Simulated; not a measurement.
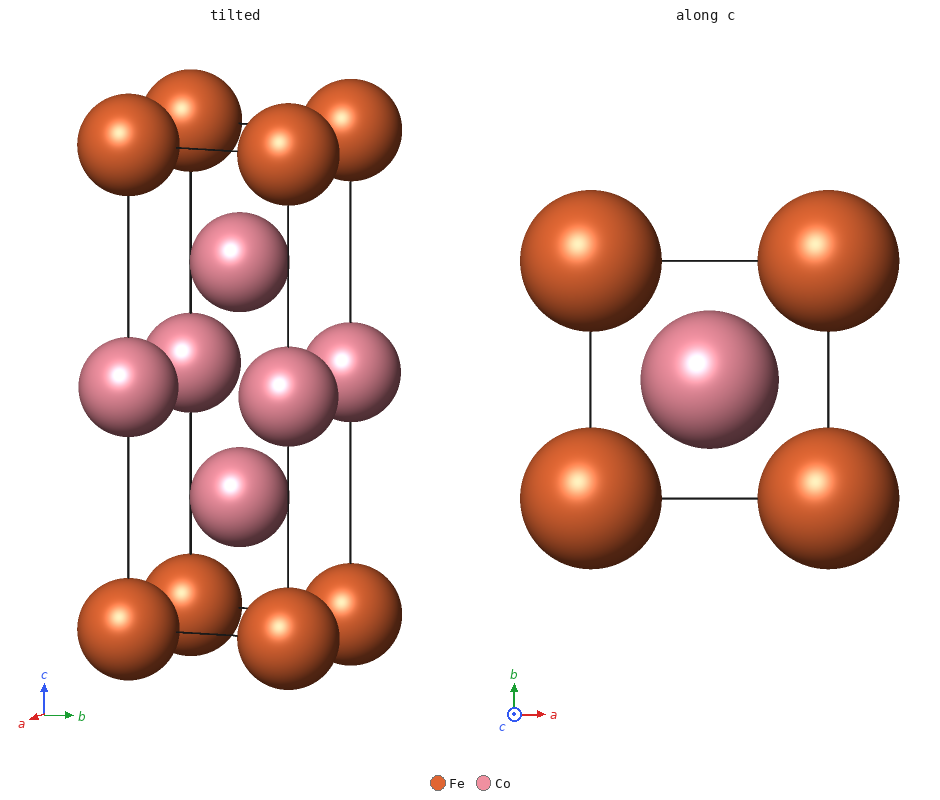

The crystal in a spheres-only representation, seen slightly off an axis and along the c axis. The wireframe shows the conventional unit cell. Cell: a = 2.500 Å, b = 2.500 Å, c = 7.133 Å, α = 90.00°, β = 90.00°, γ = 90.00°.

The material is FeCo$_{3}$. The space group is P4/mmm (No. 123); the lattice is primitive tetragonal. Counting shared atoms by their share gives 1 Fe, 3 Co, or 4 atoms. Each Fe has eight Co and four Fe in a cuboctahedral arrangement (about 2.5 Å to Co, 2.5 Å to Fe). Co takes two kinds of site: 2h with eight Co and four Fe in a cuboctahedral arrangement (about 2.5 Å to Co, 2.5 Å to Fe); 1b with twelve Co in a cuboctahedral arrangement at about 2.5 Å.

The cell started as a structure listed in the Materials Project. Atoms and cell were optimised with the program, DFT PBE, scalar-relativistic, plane waves, PAW.
